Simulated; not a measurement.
Here is a crystal structure:

```
CELL_PARAMETERS angstrom
4.24680 0.00000 0.00000
0.00000 4.24680 0.00000
0.00000 0.00000 4.24680
ATOMIC_POSITIONS crystal
Ti 0.00000 0.00000 0.00000
N 0.50000 0.00000 0.00000
Ti 0.00000 0.50000 0.50000
N 0.50000 0.50000 0.50000
Ti 0.50000 0.00000 0.50000
N 0.00000 0.00000 0.50000
Ti 0.50000 0.50000 0.00000
N 0.00000 0.50000 0.00000
```

What crystal do these data define?

Its composition is TiN. The symmetry is that of Fm-3m (No. 225), on a face-centred cubic lattice. Its structure type: rock salt (NaCl type). Atoms per cell: 8 (4 Ti, 4 N). The polyhedra are TiN6 octahedra; they share corners and edges. Around each Ti lie six N in an octahedral arrangement at 2.12 Å. The neighbours of N are six Ti in an octahedral arrangement at 2.12 Å. Some metal-metal contacts may not be counted. The bonds build a three-dimensional framework.

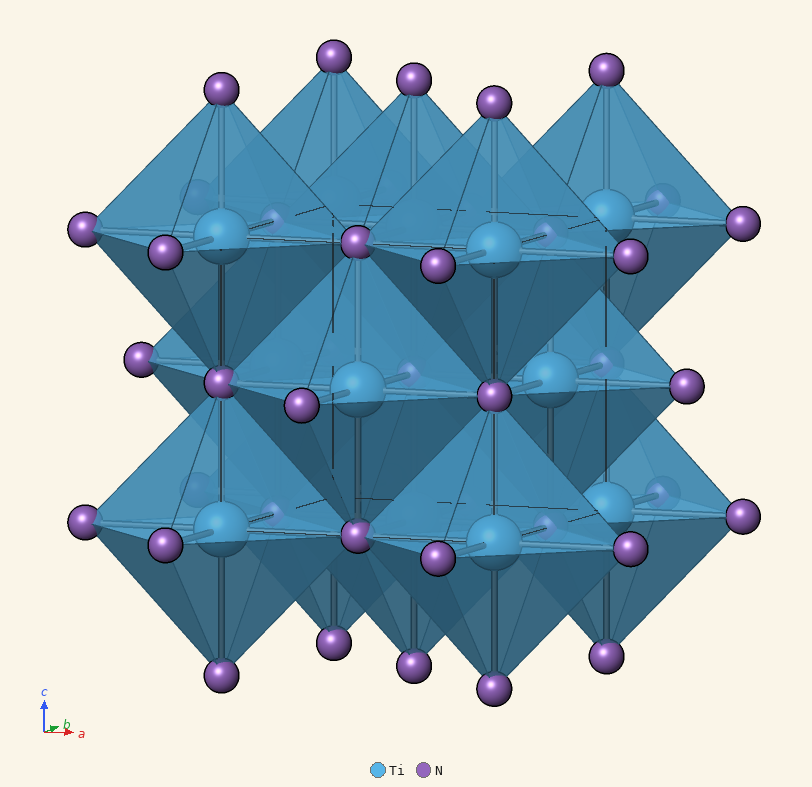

A polyhedral picture of a crystal structure, seen slightly off an axis. The wireframe shows the conventional unit cell. A few atoms beyond the faces are included. Colours: titanium blue, nitrogen purple.

The cell started as a structure based on an entry of the Materials Project. It is drawn as it came out of a relaxation with DFT PBE, scalar-relativistic, plane waves, PAW.

Time and hardware: a run of the PBE cell relaxation behind this (2 atoms in its input) took 6.7 s of wall time on 4 threads of Intel Xeon Platinum 8259CL (Skylake/Cascade Lake), with a peak memory of 0.44 GiB. The command was `dft run input.yaml --threads 4 --pin off --max-ram 8192MiB --backend cpu --events-out ev --progress --plain --runs-dir out`. The host was shared, and the program was a development build.
